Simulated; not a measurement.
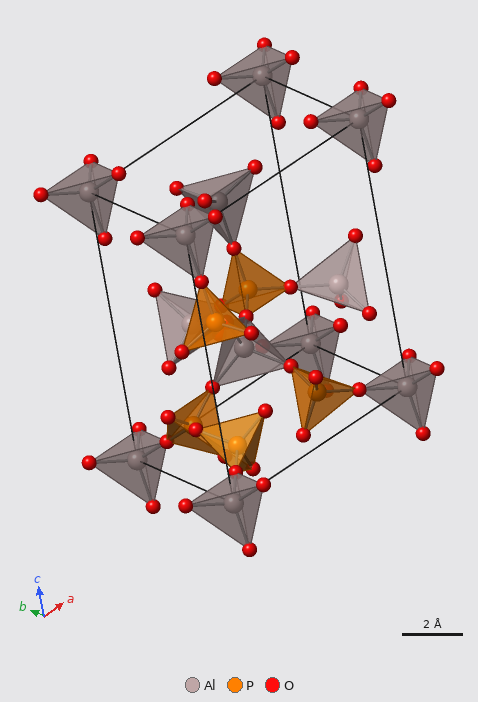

Figure 1. The structure (polyhedral view of the cell of the calculation, seen slightly off an axis; polyhedra are completed across the faces of the cell).

AlPO4: field-gradient calculation (part 1 of 2)

The run: field-gradient calculation of AlPO4 (30 atoms in the cell). Method and program: DFT, PBE, plane waves, PAW, no spin polarisation.

The structure derives from a Materials Project entry. Some settings of this run were made unusual or wrong on purpose.

What the program printed:
```
Engine: dft, x86_64-unknown-linux-gnu
Pseudopotentials: kind: paw
Pseudopotential: Al, paw, valence charge 3, recommended cutoff 420 eV (normal), Al.paw
Pseudopotential: P, paw, valence charge 5, recommended cutoff 420 eV (normal), P.paw
Pseudopotential: O, paw, valence charge 6, recommended cutoff 420 eV (normal), O.paw
Functional definition: PBE
  parameter kappa = 0.804
  parameter beta = 0.06672455060314922
  exchange = pbe_x(kappa = kappa, mu = beta*pi^2/3)
  correlation = pbe_c(beta = beta)
Crystal: 30 atoms, lattice volume = 647.280 Å³
Basis set: ecut = 420 eV, 12627 PW (Γ), exchange–correlation on 144×144×144 points (8 copies of the dense FFT grid, shifted against one another)
Bands: 110, of which v1, the nominal top of the filled ones, is band 80 counted from 1 (79 counted from 0)
Symmetry: 24 space group operations
Space group: F-43m (ITA 216), of the structure as read, at distance tolerance 8.7e-5 Å
k-points: 4 of 27 (time reversal used)
Non-local potential: Al, projectors of the file, l = 0: 2, l = 1: 2, l = 2: 1
Non-local potential: P, projectors of the file, l = 0: 2, l = 1: 2, l = 2: 2
Non-local potential: O, projectors of the file, l = 0: 2, l = 1: 2, l = 2: 1
PAW form: soft (Blöchl's): semilocal exchange-correlation on the pseudo side does not see the compensation charge
PAW one-centre angular grid: Al, 110 points (default); XC on 64 Gauss nodes
PAW one-centre angular grid: P, 110 points (default); XC on 64 Gauss nodes
PAW one-centre angular grid: O, 110 points (default); XC on 64 Gauss nodes
Initial density: superposition of atomic densities (neutral atoms: chi_scale 0, normalization atom), corrected by the library's trained network
Initial wavefunctions: pseudopotential atomic-orbital guess
Functional: x = pbe(κ = 0.804, μ = 0.2195149727645171), c = pbe(β = 0.06672455060314922)
SCF iter   1: F=—  HF=-17843.396923 eV  |F-HF|=—  |Δ(HF+E_count)|=         —  Δρ=1.92e-3  dr2=4.19e-2  ethr=1.77e-3  ⟨swp⟩=8.0  Hψ=2440  notcnv=0  defer=55
preconditioner: auto → Resta (q_TF=auto, 2.161 Å⁻¹)  ε∞=2.3  [insulator: Δε(μ)=5.497 eV  Ē_g=16.421 eV  σ=0.020 eV  W_gap=1.00  n_scr=112 (ndim 1)  ℏωp=18.5 eV  f_vac=0.442  D(μ)=0.00/eV (n_scr^D=0)  ε∞_Penn≈2.3  vacuum switching on, ρ_ref=2.0e-2 e/Å³]
SCF iter   2: F=—  HF=-17843.398530 eV  |F-HF|=—  |Δ(HF+E_count)|=   1.61e-3  Δρ=1.90e-3  dr2=4.10e-2  ethr=2.62e-5  ⟨swp⟩=3.0  Hψ=751  notcnv=0  defer=92
SCF iter   3: F=—  HF=-17843.398651 eV  |F-HF|=—  |Δ(HF+E_count)|=   1.21e-4  Δρ=1.90e-3  dr2=4.09e-2  ethr=2.56e-5  ⟨swp⟩=1.0  Hψ=347  notcnv=0  defer=92
SCF iter   4: F=—  HF=-17843.398658 eV  |F-HF|=—  |Δ(HF+E_count)|=   6.66e-6  Δρ=1.90e-3  dr2=4.08e-2  ethr=2.56e-5  ⟨swp⟩=1.2  Hψ=348  notcnv=0  defer=92
SCF iter   5: F=—  HF=-17843.398649 eV  |F-HF|=—  |Δ(HF+E_count)|=   8.47e-6  Δρ=1.90e-3  dr2=4.07e-2  ethr=2.55e-5  ⟨swp⟩=1.0  Hψ=347  notcnv=0  defer=92
SCF iter   6: F=—  HF=-17843.398615 eV  |F-HF|=—  |Δ(HF+E_count)|=   3.40e-5  Δρ=1.89e-3  dr2=4.05e-2  ethr=2.54e-5  ⟨swp⟩=1.2  Hψ=348  notcnv=0  defer=92
SCF iter   7: F=—  HF=-17843.398596 eV  |F-HF|=—  |Δ(HF+E_count)|=   1.93e-5  Δρ=1.89e-3  dr2=4.04e-2  ethr=2.53e-5  ⟨swp⟩=1.2  Hψ=349  notcnv=0  defer=92
SCF iter   8: F=—  HF=-17843.398593 eV  |F-HF|=—  |Δ(HF+E_count)|=   2.71e-6  Δρ=1.88e-3  dr2=4.02e-2  ethr=2.52e-5  ⟨swp⟩=1.0  Hψ=347  notcnv=0  defer=92
SCF iter   9: F=—  HF=-17843.398559 eV  |F-HF|=—  |Δ(HF+E_count)|=   3.40e-5  Δρ=1.88e-3  dr2=4.01e-2  ethr=2.51e-5  ⟨swp⟩=1.5  Hψ=349  notcnv=0  defer=92
SCF iter  10: F=—  HF=-17843.398554 eV  |F-HF|=—  |Δ(HF+E_count)|=   5.77e-6  Δρ=1.88e-3  dr2=4.00e-2  ethr=2.51e-5  ⟨swp⟩=1.2  Hψ=348  notcnv=0  defer=92
SCF iter  11: F=—  HF=-17843.398531 eV  |F-HF|=—  |Δ(HF+E_count)|=   2.29e-5  Δρ=1.87e-3  dr2=3.98e-2  ethr=2.50e-5  ⟨swp⟩=1.2  Hψ=348  notcnv=0  defer=92
SCF iter  12: F=—  HF=-17843.398506 eV  |F-HF|=—  |Δ(HF+E_count)|=   2.44e-5  Δρ=1.87e-3  dr2=3.97e-2  ethr=2.49e-5  ⟨swp⟩=1.2  Hψ=348  notcnv=0  defer=92
SCF iter  13: F=—  HF=-17843.398499 eV  |F-HF|=—  |Δ(HF+E_count)|=   6.89e-6  Δρ=1.87e-3  dr2=3.96e-2  ethr=2.48e-5  ⟨swp⟩=1.2  Hψ=348  notcnv=0  defer=92
SCF iter  14: F=—  HF=-17843.398464 eV  |F-HF|=—  |Δ(HF+E_count)|=   3.56e-5  Δρ=1.86e-3  dr2=3.94e-2  ethr=2.47e-5  ⟨swp⟩=1.0  Hψ=347  notcnv=0  defer=92
SCF iter  15: F=—  HF=-17843.398449 eV  |F-HF|=—  |Δ(HF+E_count)|=   1.46e-5  Δρ=1.86e-3  dr2=3.93e-2  ethr=2.46e-5  ⟨swp⟩=1.0  Hψ=347  notcnv=0  defer=92
SCF iter  16: F=—  HF=-17843.398425 eV  |F-HF|=—  |Δ(HF+E_count)|=   2.45e-5  Δρ=1.85e-3  dr2=3.92e-2  ethr=2.46e-5  ⟨swp⟩=1.0  Hψ=347  notcnv=0  defer=92
SCF iter  17: F=—  HF=-17843.398403 eV  |F-HF|=—  |Δ(HF+E_count)|=   2.19e-5  Δρ=1.85e-3  dr2=3.90e-2  ethr=2.45e-5  ⟨swp⟩=1.0  Hψ=347  notcnv=0  defer=92
SCF iter  18: F=—  HF=-17843.398392 eV  |F-HF|=—  |Δ(HF+E_count)|=   1.08e-5  Δρ=1.85e-3  dr2=3.89e-2  ethr=2.44e-5  ⟨swp⟩=1.2  Hψ=348  notcnv=0  defer=92
SCF iter  19: F=—  HF=-17843.398372 eV  |F-HF|=—  |Δ(HF+E_count)|=   1.99e-5  Δρ=1.84e-3  dr2=3.88e-2  ethr=2.43e-5  ⟨swp⟩=1.2  Hψ=348  notcnv=0  defer=92
SCF iter  20: F=—  HF=-17843.398353 eV  |F-HF|=—  |Δ(HF+E_count)|=   1.92e-5  Δρ=1.84e-3  dr2=3.86e-2  ethr=2.42e-5  ⟨swp⟩=1.0  Hψ=347  notcnv=0  defer=92
SCF iter  21: F=—  HF=-17843.398334 eV  |F-HF|=—  |Δ(HF+E_count)|=   1.91e-5  Δρ=1.84e-3  dr2=3.85e-2  ethr=2.41e-5  ⟨swp⟩=1.5  Hψ=349  notcnv=0  defer=92
SCF iter  22: F=—  HF=-17843.398306 eV  |F-HF|=—  |Δ(HF+E_count)|=   2.75e-5  Δρ=1.83e-3  dr2=3.84e-2  ethr=2.41e-5  ⟨swp⟩=1.0  Hψ=347  notcnv=0  defer=92
SCF iter  23: F=—  HF=-17843.398295 eV  |F-HF|=—  |Δ(HF+E_count)|=   1.19e-5  Δρ=1.83e-3  dr2=3.82e-2  ethr=2.40e-5  ⟨swp⟩=1.0  Hψ=347  notcnv=0  defer=92
SCF iter  24: F=—  HF=-17843.398273 eV  |F-HF|=—  |Δ(HF+E_count)|=   2.17e-5  Δρ=1.83e-3  dr2=3.81e-2  ethr=2.39e-5  ⟨swp⟩=1.0  Hψ=347  notcnv=0  defer=92
SCF iter  25: F=—  HF=-17843.398251 eV  |F-HF|=—  |Δ(HF+E_count)|=   2.15e-5  Δρ=1.82e-3  dr2=3.80e-2  ethr=2.38e-5  ⟨swp⟩=1.0  Hψ=347  notcnv=0  defer=92
SCF iter  26: F=—  HF=-17843.398225 eV  |F-HF|=—  |Δ(HF+E_count)|=   2.63e-5  Δρ=1.82e-3  dr2=3.79e-2  ethr=2.37e-5  ⟨swp⟩=1.5  Hψ=349  notcnv=0  defer=92
SCF iter  27: F=—  HF=-17843.398207 eV  |F-HF|=—  |Δ(HF+E_count)|=   1.78e-5  Δρ=1.81e-3  dr2=3.77e-2  ethr=2.37e-5  ⟨swp⟩=1.0  Hψ=347  notcnv=0  defer=92
SCF iter  28: F=—  HF=-17843.398187 eV  |F-HF|=—  |Δ(HF+E_count)|=   2.01e-5  Δρ=1.81e-3  dr2=3.76e-2  ethr=2.36e-5  ⟨swp⟩=1.0  Hψ=347  notcnv=0  defer=92
SCF iter  29: F=—  HF=-17843.398173 eV  |F-HF|=—  |Δ(HF+E_count)|=   1.43e-5  Δρ=1.81e-3  dr2=3.75e-2  ethr=2.35e-5  ⟨swp⟩=1.0  Hψ=347  notcnv=0  defer=92
SCF iter  30: F=—  HF=-17843.398147 eV  |F-HF|=—  |Δ(HF+E_count)|=   2.58e-5  Δρ=1.80e-3  dr2=3.73e-2  ethr=2.34e-5  ⟨swp⟩=1.8  Hψ=362  notcnv=0  defer=92
SCF iter  31: F=—  HF=-17843.398315 eV  |F-HF|=—  |Δ(HF+E_count)|=   1.68e-4  Δρ=1.80e-3  dr2=3.72e-2  ethr=6.25e-7  ⟨swp⟩=15.5  Hψ=2626  notcnv=0
Mixer restart at iter 31: flushing history
iteration 31: the SCF's residuals had fallen too slowly under its mixing. It goes on by minimising its free energy, and can end on another state than longer mixing would; under `scf.algorithm: density_mixing` no SCF does so, but by `scf.convergence.dm_fallback`
SCF iter  32: F=—  HF=-17843.404031 eV  |F-HF|=—  |Δ(HF+E_count)|=   5.72e-3  Δρ=1.57e-3  dr2=1.62e-2  ethr=6.25e-7  ⟨swp⟩=20.5  Hψ=5446  notcnv=0
SCF iter  33: F=—  HF=-17843.398897 eV  |F-HF|=—  |Δ(HF+E_count)|=   5.13e-3  Δρ=2.48e-4  dr2=2.80e-4  ethr=6.25e-7  ⟨swp⟩=14.2  Hψ=2997  notcnv=0
SCF iter  34: F=—  HF=-17843.398807 eV  |F-HF|=—  |Δ(HF+E_count)|=   8.94e-5  Δρ=3.88e-5  dr2=1.16e-5  ethr=1.75e-7  ⟨swp⟩=8.0  Hψ=1940  notcnv=0
SCF iter  35: F=—  HF=-17843.398803 eV  |F-HF|=—  |Δ(HF+E_count)|=   3.86e-6  Δρ=9.89e-6  dr2=5.81e-7  ethr=7.23e-9  ⟨swp⟩=6.0  Hψ=1623  notcnv=0
SCF iter  36: F=-17843.398803 eV  HF=-17843.398803 eV  |F-HF|=2.65e-8  |Δ(HF+E_count)|=   1.86e-7  Δρ=1.76e-6  dr2=3.02e-8  ethr=6.25e-11  ⟨swp⟩=3.8  Hψ=1706  notcnv=0
SCF iter  37: F=-17843.398803 eV  HF=-17843.398803 eV  |F-HF|=2.66e-8  |Δ(HF+E_count)|=    0.00e0  Δρ=1.77e-6  dr2=3.03e-8  ethr=1.89e-11  ⟨swp⟩=2.2  Hψ=1746  notcnv=0
SCF 1 converged in 37 iterations: F = -17843.398803 eV  dr2 = 3.03e-8
  greatest PAW one-centre occupation: 0.864 electrons in one spin orbital (limit 2), on the O atom at site 25 (counted from 0), in its partial waves of l = 0
```

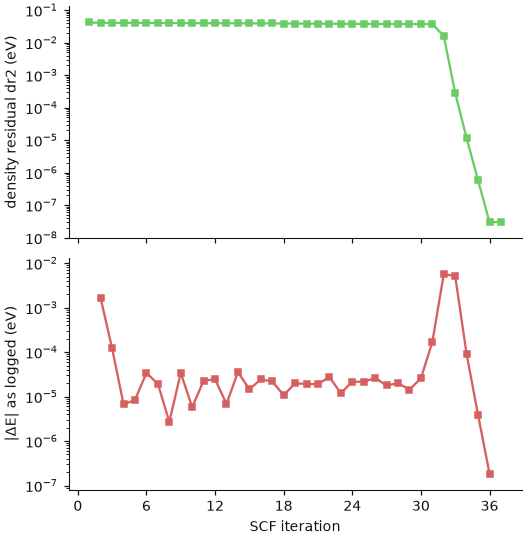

Figure 2. Convergence of the self-consistent field: density residual dr2 and size of the energy change against the SCF iteration. The residual lingers near 0.04 from about step 1 to 32 before it falls again.

```
SCF converged after 37 iterations
Free energy (F): -17843.398803 eV
Harris-Foulkes:  -17843.398803 eV  (|F-HF|=2.66e-8)
Internal energy: -17843.398803 eV  (E = F + TS)
E sigma→0 (E₀):  -17843.398803 eV
Fermi energy:    1.296606 eV
--- Per-component energies (eV) ---
  E_band       = -1387.703841
  E_kinetic    = 4101.926980
  E_local      = -19211.800550  (includes V_loc(G=0)·N_el)
  E_nonlocal   = 1165.749101
  E_hartree    = 7853.944325
  E_xc         = -2000.267037
  E_vxc        = -2355.050733  (∫ρ·V_xc dr)
  E_paw        = -8367.419992  (= ΣΔE_a)
  E_vpaw       = -796.472693  (= ΣTr[D̂ρ^β])
  E_aug_tail   = 0.051047  (compensation charges beyond the density's cutoff)
  E_ewald      = -1385.582678
  E_smearing   = -0.000000  (= −TS)
  E_closure    = 0.000000  (closes the sum)
  Σ components = -17843.398803   (vs F -17843.398803, Δ=0.00e0)
--- Forces (eV/Å), atoms counted from 1 ---
  atom   1  Al     0.00000000    -0.00000000     0.00000000
  atom   2  Al     0.03100926    -0.03100926     0.03100926
  atom   3  Al    -0.03100926    -0.03100926    -0.03100926
  atom   4  Al    -0.03100926     0.03100926     0.03100926
  atom   5  Al     0.03100926     0.03100926    -0.03100926
  atom   6  P     -0.11442862    -0.11442862     0.11442862
  atom   7  P      0.11442862     0.11442862     0.11442862
  atom   8  P      0.11442862    -0.11442862    -0.11442862
  atom   9  P     -0.11442862     0.11442862    -0.11442862
  atom  10  P     -0.00000000     0.00000000     0.00000000
  atom  11  O      0.28408074    -0.52155525    -0.28408074
  atom  12  O     -0.52155525     0.28408074    -0.28408074
  atom  13  O     -0.28408074    -0.28408074     0.52155525
  atom  14  O      0.35508042     0.35508042    -0.35508042
  atom  15  O     -0.35508042     0.35508042     0.35508042
  atom  16  O     -0.35508042    -0.35508042    -0.35508042
  atom  17  O      0.52155525    -0.28408074    -0.28408074
  atom  18  O      0.35508042    -0.35508042     0.35508042
  atom  19  O     -0.28408074     0.52155525    -0.28408074
  atom  20  O     -0.52155525    -0.28408074     0.28408074
  atom  21  O      0.28408074    -0.28408074    -0.52155525
  atom  22  O      0.28408074     0.52155525     0.28408074
  atom  23  O      0.28408074     0.28408074     0.52155525
  atom  24  O     -0.28408074     0.28408074    -0.52155525
  atom  25  O      0.33643729    -0.33643729     0.33643729
  atom  26  O      0.52155525     0.28408074     0.28408074
  atom  27  O     -0.33643729    -0.33643729    -0.33643729
  atom  28  O     -0.33643729     0.33643729     0.33643729
  atom  29  O      0.33643729     0.33643729    -0.33643729
  atom  30  O     -0.28408074    -0.52155525     0.28408074
  max |Σ_I F_I| component: 2.22e-16 eV/Å
--- Stress (GPa, compression-positive) ---
        3.680675      -0.000000      -0.000000
       -0.000000       3.680675       0.000000
       -0.000000       0.000000       3.680675
  P = ⅓ Tr σ = 3.6807 GPa (36.807 kbar)
```

Timing: of two timed runs behind this (inputs of 30 atoms), the shorter needed 20 s of wall time and the longer 81 s, on one thread of Intel Xeon 6975P-C (Granite Rapids). Launch command: `dft run input.yaml --threads 1 --pin off --max-ram 2560MiB --backend cpu --events-out ev --progress --plain --runs-dir out`. The hosts were shared, and the program was a development build.
